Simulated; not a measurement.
**What a change does: single-point calculation on SnS**

System: SnS (Fm-3m, 2 atoms in the cell).
Method of run 1: DFT LDA, scalar-relativistic, plane waves, PAW, no spin polarisation.

The structure derives from an entry of the Crystallography Open Database. Text and figures count atoms from 1; the logs count them from 0 in places.

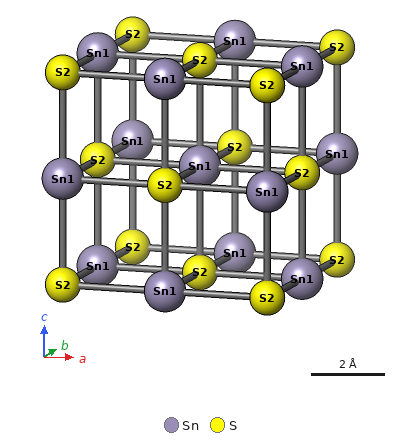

Figure 1. The structure as given in the input (ball-and-stick view of the cell 4 times as large as that of the calculation, set on its symmetry axes, seen slightly off an axis; atoms are numbered from 1 in the order of the input).

**Input file, run 1**
```yaml
crystal:
  lattice:
    - [0.0, 2.960291, 2.960291]
    - [2.960291, 0.0, 2.960291]
    - [2.960291, 2.960291, 0.0]
  atoms:
    - { symbol: Sn, position: [0.5, 0.5, 0.5] }
    - { symbol: S, position: [0.0, 0.0, 0.0] }
basis:
  ecutwfc: 420
kpoints:
  mp_grid: { grid: [8, 8, 8] }
hamiltonian:
  xc: lda
scf:
  occupations: { method: gaussian, width: 0.02 }
output:
  forces: true
  stress: true
  eigenvalues: true
```

Launched with:
```bash
dft run input.yaml --threads 1 --pin off --max-ram 1331MiB --backend cpu --events-out ev --progress --plain --runs-dir out
```

Hardware: 1 thread of an Arm (aarch64) CPU, shared host.

**Output, shortened to warnings, some set-up lines, iterations and results (run 1)**
```
Basis set: ecut = 420 eV, 965 PW (Γ)
Symmetry: 48 space group operations
k-points: 29 of 512
Initial density: superposition of atomic densities (neutral atoms: chi_scale 0, normalization atom), corrected by the library's trained network
[...]
SCF iter   1: F=—  HF=-6749.841612 eV  |F-HF|=—  |Δ(HF+E_count)|=         —  Δρ=6.17e-3  dr2=2.44e-2  ethr=1.77e-3  ⟨swp⟩=6.1  Hψ=2401  notcnv=0
SCF iter   2: F=—  HF=-6749.833181 eV  |F-HF|=—  |Δ(HF+E_count)|=   8.43e-3  Δρ=2.61e-3  dr2=5.31e-3  ethr=1.22e-4  ⟨swp⟩=2.2  Hψ=794  notcnv=0
SCF iter   3: F=—  HF=-6749.831540 eV  |F-HF|=—  |Δ(HF+E_count)|=   1.64e-3  Δρ=3.38e-4  dr2=7.62e-5  ethr=2.65e-5  ⟨swp⟩=2.5  Hψ=600  notcnv=0
SCF iter   4: F=—  HF=-6749.831528 eV  |F-HF|=—  |Δ(HF+E_count)|=   1.26e-5  Δρ=3.98e-5  dr2=2.90e-7  ethr=3.81e-7  ⟨swp⟩=2.2  Hψ=507  notcnv=0
SCF iter   5: F=-6749.831528 eV  HF=-6749.831528 eV  |F-HF|=3.32e-8  |Δ(HF+E_count)|=   3.31e-7  Δρ=1.10e-5  dr2=4.41e-8  ethr=1.45e-9  ⟨swp⟩=2.1  Hψ=699  notcnv=0
SCF iter   6: F=-6749.831528 eV  HF=-6749.831528 eV  |F-HF|=1.96e-10  |Δ(HF+E_count)|=   1.09e-8  Δρ=1.18e-6  dr2=2.99e-10  ethr=2.21e-10  ⟨swp⟩=2.8  Hψ=1487  notcnv=0
SCF 1 converged in 6 iterations: F = -6749.831528 eV  dr2 = 2.99e-10
SCF converged after 6 iterations
Free energy (F): -6749.831528 eV
Harris-Foulkes:  -6749.831528 eV  (|F-HF|=1.96e-10)
Internal energy: -6749.831528 eV  (E = F + TS)
E sigma→0 (E₀):  -6749.831528 eV
Fermi energy:    7.659472 eV
--- Per-component energies (eV) ---
  E_band       = -120.748974
  E_kinetic    = 290.335300
  E_local      = -1109.467239  (includes V_loc(G=0)·N_el)
  E_nonlocal   = 0.845692
  E_hartree    = 618.412378
  E_xc         = -475.004413
  E_vxc        = -185.599890  (∫ρ·V_xc dr)
  E_paw        = -4559.384195  (= ΣΔE_a)
  E_vpaw       = -353.687917  (= ΣTr[D̂ρ^β])
  E_aug_tail   = 0.000001  (compensation charges beyond the density's cutoff)
  E_ewald      = -1516.147146
  E_core_change = 0.578096  (= ΣΔE_core)
  E_smearing   = -0.000000  (= −TS)
  E_closure    = 0.000000  (closes the sum)
  Σ components = -6749.831528   (vs F -6749.831528, Δ=0.00e0)
--- Forces (eV/Å), atoms counted from 1 ---
  atom   1  Sn     0.00000000    -0.00000000     0.00000000
  atom   2  S     -0.00000000     0.00000000     0.00000000
  max |Σ_I F_I| component: 1.79e-29 eV/Å
--- Stress (GPa, compression-positive) ---
       -6.141604       0.000000      -0.000000
       -0.000000      -6.141604      -0.000000
       -0.000000      -0.000000      -6.141604
  P = ⅓ Tr σ = -6.1416 GPa (-61.416 kbar)
```

For run 2 the input was changed thus:
```diff
-    - [0.0, 2.960291, 2.960291]
-    - [2.960291, 0.0, 2.960291]
-    - [2.960291, 2.960291, 0.0]
+    - [0.0, 2.854354, 2.854354]
+    - [2.854354, 0.0, 2.854354]
+    - [2.854354, 2.854354, 0.0]
-  xc: lda
+  xc: pbe
```

Predict how the results change.

The total energies belong to different methods, so their difference says nothing on which is more stable or more accurate. The gap on the mesh goes from 0.40 to 0.69 eV. The pressure goes from −6.14 to 4.40 GPa. The volume per atom goes from 25.94 to 23.26 Å³. The functional changes from LDA to PBE. The number of SCF iterations is the same. The plane waves at Γ go from 965 to 941.

**Output, shortened to warnings, some set-up lines, iterations and results (run 2)**
```
Basis set: ecut = 420 eV, 941 PW (Γ), exchange–correlation on 54×54×54 points (8 copies of the dense FFT grid, shifted against one another)
Symmetry: 48 space group operations
k-points: 29 of 512
Initial density: superposition of atomic densities (neutral atoms: chi_scale 0, normalization atom), corrected by the library's trained network
[...]
SCF iter   1: F=—  HF=-6927.059406 eV  |F-HF|=—  |Δ(HF+E_count)|=         —  Δρ=6.32e-4  dr2=1.75e-4  ethr=1.77e-3  ⟨swp⟩=6.1  Hψ=2455  notcnv=0
SCF iter   2: F=—  HF=-6927.058158 eV  |F-HF|=—  |Δ(HF+E_count)|=   1.25e-3  Δρ=3.91e-4  dr2=4.87e-5  ethr=8.76e-7  ⟨swp⟩=3.0  Hψ=1011  notcnv=0
SCF iter   3: F=—  HF=-6927.058150 eV  |F-HF|=—  |Δ(HF+E_count)|=   8.38e-6  Δρ=1.37e-4  dr2=4.79e-6  ethr=2.44e-7  ⟨swp⟩=2.0  Hψ=691  notcnv=0
SCF iter   4: F=—  HF=-6927.058163 eV  |F-HF|=—  |Δ(HF+E_count)|=   1.37e-5  Δρ=4.40e-5  dr2=8.79e-7  ethr=2.40e-8  ⟨swp⟩=2.1  Hψ=563  notcnv=0
SCF iter   5: F=-6927.058163 eV  HF=-6927.058163 eV  |F-HF|=5.54e-9  |Δ(HF+E_count)|=   1.07e-7  Δρ=3.60e-6  dr2=6.64e-9  ethr=4.39e-9  ⟨swp⟩=2.0  Hψ=691  notcnv=0
SCF iter   6: F=-6927.058163 eV  HF=-6927.058163 eV  |F-HF|=7.90e-10  |Δ(HF+E_count)|=   1.20e-9  Δρ=1.14e-6  dr2=7.19e-10  ethr=3.32e-11  ⟨swp⟩=2.0  Hψ=1334  notcnv=0
SCF 1 converged in 6 iterations: F = -6927.058163 eV  dr2 = 7.19e-10
SCF converged after 6 iterations
Free energy (F): -6927.058163 eV
Harris-Foulkes:  -6927.058163 eV  (|F-HF|=7.90e-10)
Internal energy: -6927.058163 eV  (E = F + TS)
E sigma→0 (E₀):  -6927.058163 eV
Fermi energy:    9.673293 eV
--- Per-component energies (eV) ---
  E_band       = -88.782935
  E_kinetic    = 292.526370
  E_local      = -1019.910170  (includes V_loc(G=0)·N_el)
  E_nonlocal   = -4.199603
  E_hartree    = 590.743119
  E_xc         = -481.146539
  E_vxc        = -184.946666  (∫ρ·V_xc dr)
  E_paw        = -4732.653640  (= ΣΔE_a)
  E_vpaw       = -353.737851  (= ΣTr[D̂ρ^β])
  E_aug_tail   = 0.000001  (compensation charges beyond the density's cutoff)
  E_ewald      = -1572.417700
  E_smearing   = -0.000000  (= −TS)
  E_closure    = -0.000000  (closes the sum)
  Σ components = -6927.058163   (vs F -6927.058163, Δ=0.00e0)
--- Forces (eV/Å), atoms counted from 1 ---
  atom   1  Sn     0.00000000    -0.00000000    -0.00000000
  atom   2  S     -0.00000000     0.00000000     0.00000000
  max |Σ_I F_I| component: 2.25e-29 eV/Å
--- Stress (GPa, compression-positive) ---
        4.402656       0.000000      -0.000000
        0.000000       4.402656       0.000000
        0.000000       0.000000       4.402656
  P = ⅓ Tr σ = 4.4027 GPa (44.027 kbar)
```

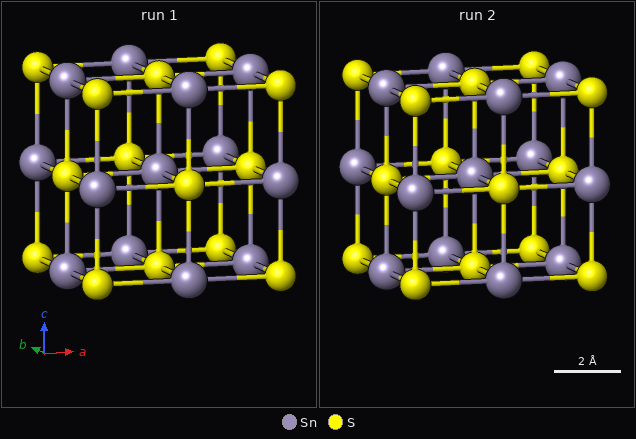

Figure 2. The two input geometries at one scale (ball-and-stick view of the cell 4 times as large as that of the calculation, set on its symmetry axes, seen slightly off an axis). The atoms keep their places relative to the cell (all moves are under 0.005 Å). The drawn cell changes as follows: a = b = c 5.921 → 5.709 Å (−3.6 %); the volume changes by −10.4 %. Among the contacts that change: S–Sn 2.960 → 2.854 Å.

**The two runs side by side**

```tsv
quantity	run 1	run 2
outcome	converged	converged
free energy per atom (eV)	−3374.9158	−3463.5291
gap on the mesh (eV)	0.40	0.69
pressure (GPa)	−6.14	4.40
volume per atom (Å³)	25.94	23.26
largest force (eV/Å)	0.000	0.000
SCF iterations	6	6
irreducible k-points	29	29
plane waves at Γ	965	941
wall time (shared host)	1.7 s	1.5 s
```

For run 1: The cell is under a tension of 6.1 GPa at this level, so it is not at its volume of zero pressure.
